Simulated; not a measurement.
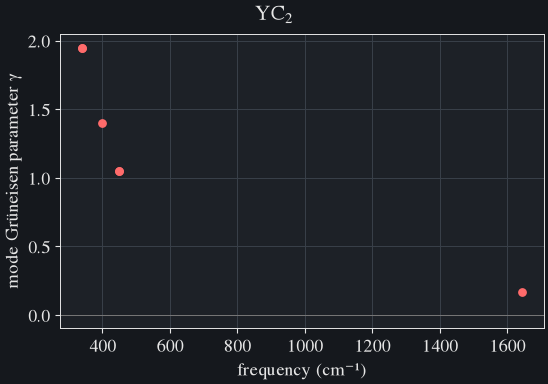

Calculation: mode Grüneisen parameters, minus d ln(frequency) over d ln(volume), from cells at 0.98 and 1.02 times the rest volume with shape and atoms relaxed, modes matched by rank; plane waves with PAW datasets, Γ-centred k mesh. Level: PBEsol, no spin polarisation.

- wave cutoff: 420 eV
- k mesh: 16×16×16
- occupations: Fermi–Dirac
- smearing width: 0.15 eV
- phonon method: linear response
- q mesh: 1×1×1

The given structure:
```xyz
3
Lattice="-1.8122 1.8122 3.0764 1.8122 -1.8122 3.0764 1.8122 1.8122 -3.0764" Properties=species:S:1:pos:R:3 pbc="T T T"
Y     0.0000    0.0000    0.0000
C     0.0000    0.0000    2.4265
C     0.0000    0.0000    3.7263
```

**Figure.** Mode Grüneisen parameters against frequency for YC₂, space group I4/mmm (No. 139).

They run from 0.17 to 1.95; none is negative, so every mode shown stiffens under compression.

Limits of the calculation: metal sensitive to the k mesh.

Time and hardware: 6 timed runs behind this took 52 s to 2.9 min of wall time each (median 1.9 min), on one thread of Arm Neoverse V1 or Arm Neoverse V2. The hosts were shared, so the times are rough. The program was a development build.
